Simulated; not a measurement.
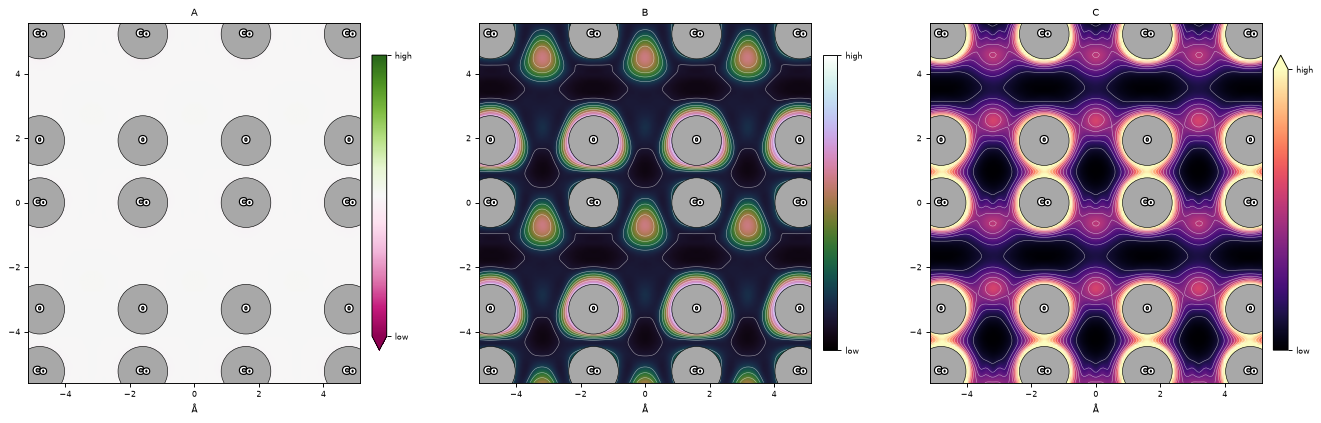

CoO: 3 fields on the (100) plane of the cell of the magnetic structure, with unlabelled colour scales. Grey discs cover the atomic cores.

Space group P6₃mc (the run itself found P3m1); a cell that goes back to a database of computed crystals (as listed there, or changed since), not necessarily the ambient phase; computed pressure about −18 GPa in this cell; the program warned that a starting moment wasn't kept; spin-polarised.

The calculation used an electronic-structure code, Kohn-Sham DFT of a periodic cell, LDA, built-in PAW.

Input

```
crystal:
  lattice:
    - [3.1976457435, 0.0, 0.0]
    - [-1.5988228718, 2.7692424462, 0.0]
    - [0.0, 0.0, 5.22870971]
  atoms:
    - { symbol: Co, position: [0.3333333333, 0.6666666667, 0.50336241], spin: 2.0 }
    - { symbol: Co, position: [0.0, 0.0, 0.00347414], spin: 2.0 }
    - { symbol: O, position: [0.3333333333, 0.6666666667, 0.8715556] }
    - { symbol: O, position: [0.0, 0.0, 0.37160885] }
hamiltonian:
  xc: lda
  pseudopotentials: { kind: paw }
magnetization:
  spin_polarized: true
kpoints:
  mp_grid: { grid: [10, 10, 5] }
scf:
  occupations: { method: fermi_dirac, width: 0.05 }
output:
  forces: true
  stress: true
  eigenvalues: true
  write_density: true
  write_potential: true
  elf: true
  volumetric_format: npy
```

Command:

```sh
dft run input.yaml --threads 2 --pin off --max-ram 5632MiB --backend cpu --events-out ev --progress --plain --runs-dir out
```

Below, planes, directions and counts refer to the cell of the magnetic structure (a = 3.20 Å, b = 3.20 Å, c = 5.23 Å, α = 90.00°, β = 90.00°, γ = 120.00°).

Question: The panels show electron localisation function, spin density and valence pseudo-density in some order. Assign them.

Answer: Panel A: spin density (confined to the magnetic sites and close to zero elsewhere). Panel B: electron localisation function. Panel C: valence pseudo-density. From the grid: Co–O (1.92 Å): ρ at the midpoint is about 0.74 e/Å³; the ELF peaks at about 0.85 in the valence shell of O, 0.6 Å from its nucleus, and is about 0.20 at the midpoint; no localised pair shows between them.
